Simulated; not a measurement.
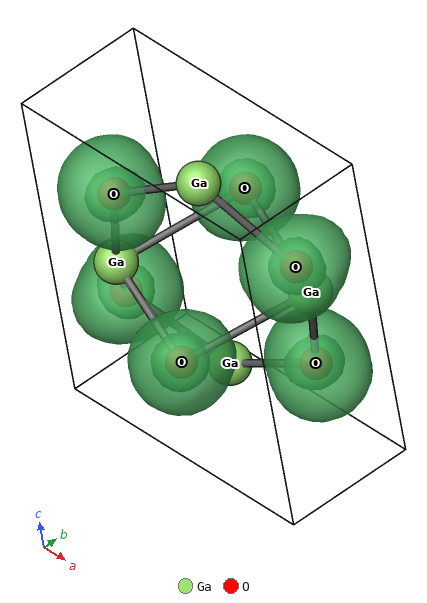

Ga₂O₃. Isosurface of the electron localisation function at 0.75 (green), seen slightly off an axis. Core shells and regions of very low density are left out. Sticks mark near contacts.

Space group P1; changed on purpose from its base cell (all atoms moved at random (sigma 0.03 A a component), cell strained at random (sigma 0.05)); not relaxed (largest force 1.2 eV/Å); computed pressure about −8 GPa in this cell.

Theory: DFT r2SCAN, scalar-relativistic, plane waves, PAW.

Core electrons are frozen (PAW), and the valence fields are smoothed inside the atomic spheres.

Describe the localisation domains.

The surface consists of six regions wrapped around O (the valence shell of each), counted in one cell of 10 atoms. Any copies at cell faces, edges or corners count once. Profiles from the grid: Ga–O (1.89 Å): the ELF peaks at about 0.85 in the valence shell of O, 0.6 Å from its nucleus, and is about 0.35 at the midpoint. Ga–O (1.93 Å): the ELF peaks at about 0.85 in the valence shell of O, 0.6 Å from its nucleus, and is about 0.35 at the midpoint.

Timing: the r2SCAN single point behind this (10 atoms in its input) took 62 s of wall time on 2 threads of virtual AMD Turin (Zen 5), with a peak memory of 0.97 GiB. Command: `dft run input.yaml --threads 2 --pin off --max-ram 5120MiB --backend cpu --events-out ev --progress --plain --runs-dir out`. The host was shared, and the program was a development build.
